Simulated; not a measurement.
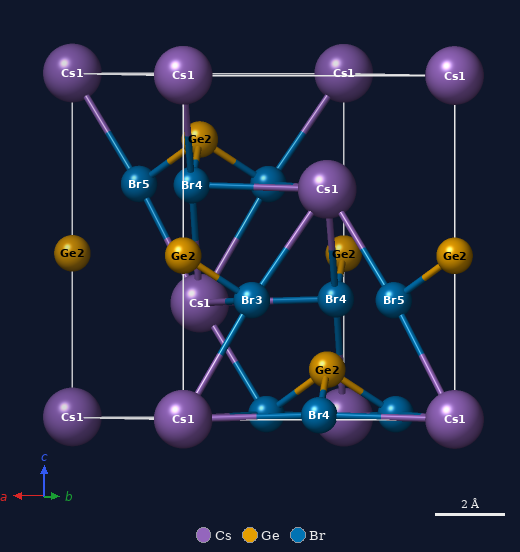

Reference structure: a symmetric starting cell of CsGeBr3. A ball-and-stick model of the conventional cell (3 times the calculation's cell), seen from a free direction. Lengths and directions refer to the drawn axes.

Level of theory: DFT PBEsol, scalar-relativistic, plane waves, PAW. Settings: plane-wave cutoff 420 eV; k-point mesh 6 × 6 × 6; occupations gaussian; smearing width 0.02 eV; no spin polarisation.

Now this is done to it. All lengths are scaled by +4.4 % (volume +13.7 %), the atoms keeping their fractional coordinates. No relaxation follows. The starting cell wasn't computed here and needn't be at equilibrium, so the pressure needn't be due to the change alone.

Q: What is the effect?

A: Some distances before and after: Br–Cs 4.087 → 4.265 Å, Br–Cs 4.012 → 4.186 Å, Br–Cs 3.972 → 4.146 Å, Br–Ge 2.546 → 2.657 Å. The space group stays R3m (No. 160). The pressure is −2.5 GPa (not all of it need come from the change, since the unchanged cell can be under pressure at this level too). The principal stresses (compression positive) are −2.3 GPa along c and −2.7 GPa across it. The largest force is 0.61 eV/Å, on Ge2, along −c.

Drawn alike, the variant:

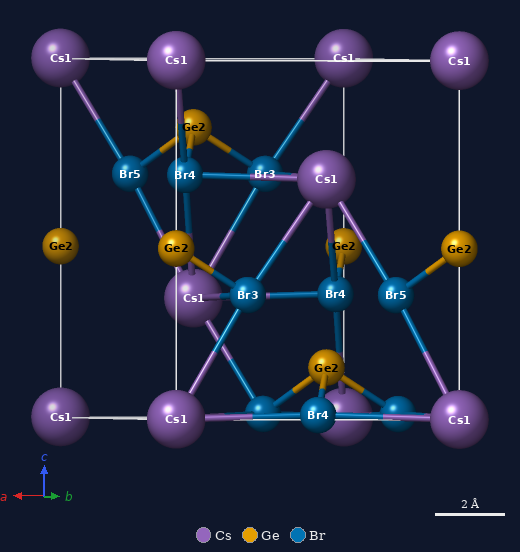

Time and hardware: the PBEsol single point behind this (5 atoms in its input) took 13 s of wall time on one thread (processor not recorded). The program was a development build.
